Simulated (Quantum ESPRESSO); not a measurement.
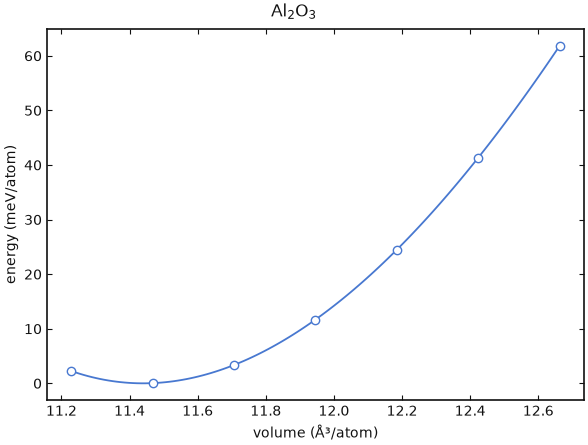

Plotted: energy against volume for Al₂O₃, space group P-3m1 (No. 164).

The given structure:
```cif
data_structure
_symmetry_space_group_name_H-M 'P 1'
_symmetry_Int_Tables_number 1
_cell_length_a 3.0175
_cell_length_b 3.0175
_cell_length_c 7.5746
_cell_angle_alpha 90.000
_cell_angle_beta 90.000
_cell_angle_gamma 120.000
_cell_volume 59.73
loop_
_atom_site_label
_atom_site_type_symbol
_atom_site_fract_x
_atom_site_fract_y
_atom_site_fract_z
_atom_site_occupancy
Al1 Al 0.00000 0.00000 0.72205 1
Al2 Al 0.00000 0.00000 0.27795 1
O1 O 0.00000 0.00000 0.50000 1
O2 O 0.66667 0.33333 0.80055 1
O3 O 0.33333 0.66667 0.19945 1
```

Method: plane-wave DFT, no spin polarisation; energies at scaled volumes of the given cell, shape and fractions fixed, counted from the fit's minimum, third-order Birch-Murnaghan fit (Quantum ESPRESSO 7.5). Level: LDA.

- k mesh: 10×10×4
- occupations: Fermi–Dirac
- smearing width: 0.05 eV
- potentials: GBRV 1.5 LDA
- wave cutoff: 612.3 eV
- density cutoff: 4898 eV

From this curve and the settings, what does the calculation give for the pressure at the same points?

The pressure falls from 3.34 GPa at volume 11.23 Å³/atom to −14.98 GPa at 12.66 Å³/atom, and changes sign near 11.43 Å³/atom.

```csv
volume (Å³/atom),pressure (GPa)
11.23,3.34
11.47,-0.57
11.71,-4.09
11.95,-7.25
12.18,-10.10
12.42,-12.67
12.66,-14.98
```

Note: the atomic fractions, and in a volume scan the shape, are frozen while scaling, which makes layered, chain and framework solids too stiff.

Cost: the LDA equation of state behind this (5 atoms in its input) took 2.1 min on 2 MPI ranks of Intel Xeon Platinum 8259CL (Skylake/Cascade Lake). Command: `OMP_NUM_THREADS=1 mpirun -n 2 pw.x -nk 2 -in pw.in > pw.out`. The host was shared with other jobs, which can slow a run.
